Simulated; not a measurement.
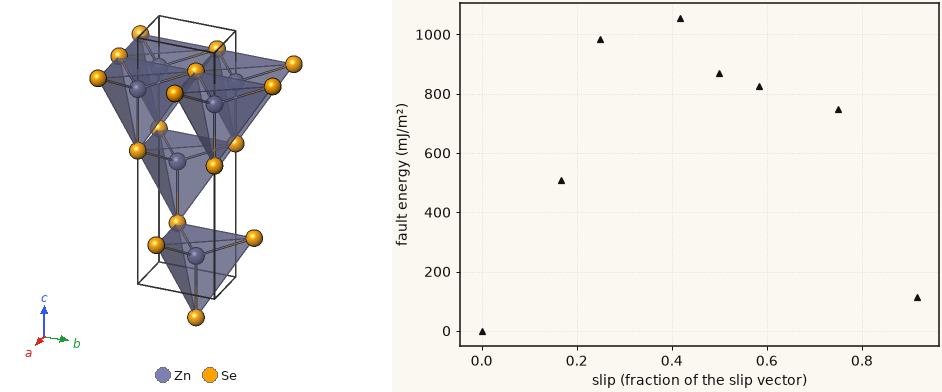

The figure shows the fault energy against slip for ZnSe, space group F-43m (No. 216). The cell is drawn beside the plot.

Starting cell:
```
CELL_PARAMETERS angstrom
2.83380 -2.83380 0.00000
2.83380 0.00000 -2.83380
5.66760 5.66760 5.66760
ATOMIC_POSITIONS crystal
Zn 0.66667 0.66667 0.12503
Zn 0.00000 0.00000 0.79170
Zn 0.33333 0.33333 0.45837
Se 0.66667 0.66667 0.87503
Se 0.00000 0.00000 0.54170
Se 0.33333 0.33333 0.20837
```

How it was computed, with an electronic-structure code: rigid slide of a crystal across a plane by tilting cell vector c, one fault a cell, unrelaxed, by plane-wave density functional theory with PAW datasets, free energies less that of the undisturbed cell; scalar-relativistic. Level: LDA, no spin polarisation.

```tsv
setting	value
wave cutoff	420 eV
k mesh	8×8×3
occupations	Gaussian
smearing width	0.05 eV
k shift	(0, 0, 0) (mesh steps)
start	as given
height of the cut	0 (fraction of cell vector c)
slip vector	(1, 1) (multiples of cell vectors a and b)
```

The points at slip 0.0833, 0.3333, 0.6667 and 0.8333 are left out of the plot. What values does the calculation give there?

| slip (fraction of the slip vector) | fault energy (mJ/m²) |
| --- | --- |
| 0.0833 | 124.4 |
| 0.3333 | 1191.8 |
| 0.6667 | 860.3 |
| 0.8333 | 424.8 |

Caveats: odd k mesh can miss points on the zone edge; reference crystal is not relaxed.

Timing: 12 of the runs behind this (LDA single point; inputs of 6 atoms) took 6.8 to 22 s of wall time each (median 17 s), on 2 threads of Arm Neoverse V2. Launch command: `dft run input.yaml --threads 2 --pin off --max-ram 5120MiB --backend cpu --events-out ev --progress --plain --runs-dir out`. The hosts were shared, so the times are rough. The program was a development build.
